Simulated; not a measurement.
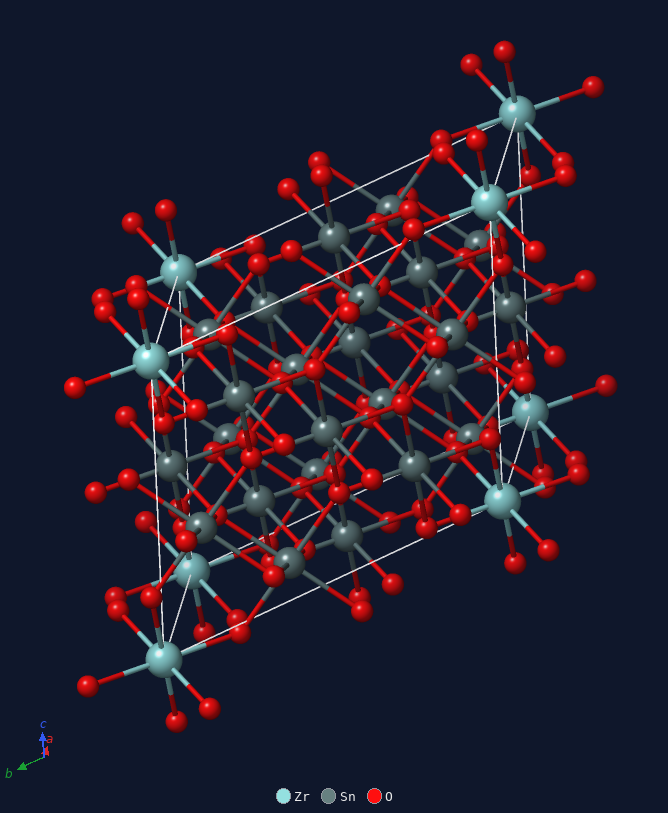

Ball-and-stick representation of a periodic structure, projected from a general direction. Lines trace the edges of the simulation cell. Some atoms of the next cells are drawn as well.

What can be read from this drawing?

- The structure is one of ZrSn$_{15}$O$_{32}$.
- One cell contains 1 Zr, 15 Sn, 32 O, 48 atoms in all.
- Zr is coordinated by six O in a distorted octahedral arrangement. Around each Sn lie six O in a distorted octahedral arrangement. Some metal-metal contacts may not be counted.
- The bonds build a three-dimensional framework.

Origin of the cell: a structure listed in the Materials Project, repeated into a supercell with a point defect put in. The atoms were relaxed in a fixed cell with DFT PBE, scalar-relativistic, plane waves, PAW.

Time and hardware: the PBE relaxation behind this (48 atoms in its input) needed 72 s of wall time on 4 threads of Arm Neoverse V1, with a peak memory of 2.9 GiB. The host was shared, so the time is rough. The program was a development build.
